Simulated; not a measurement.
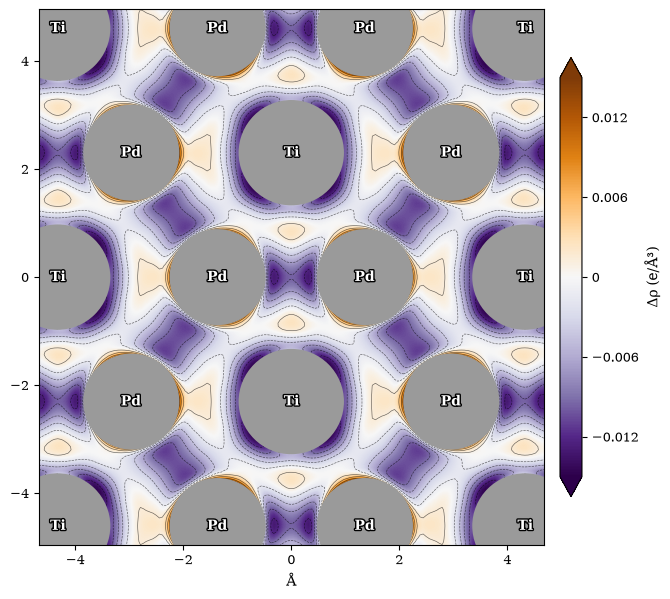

TiPd₂: difference of two self-consistent densities at the same geometry, ρ(r2SCAN) − ρ(LDA), on the (11̄0) plane of the conventional cell. Grey discs cover the cores, where the PAW densities can't be compared. Cores are masked to 1.0 Å (Ti) and 0.9 Å (Pd).

Space group Immm. The cell comes from a database of computed structures, not from a measurement.

Both runs: unnamed code, scalar-relativistic, plane waves and PAW, same cutoff, k-points and PAW files (made with PBE).

> How does the change of level move the electrons?

Against LDA, and outside the masked cores, the largest gain lies at the edge of the masked core of Pd, and the largest loss lies at the edge of the masked core of Ti.
- Bader charges are Ti +1.39 and Pd −0.69 e with LDA and Ti +1.54 and Pd −0.77 e with r2SCAN. Among metals such charges hang on how the charge between the atoms is shared out.
- At this volume the pressure is −9 GPa with LDA and −1 GPa with r2SCAN.

Run times: 110 s (r2SCAN) and 70 s (base cell), on 1 thread of Arm Neoverse N1, on a shared host.
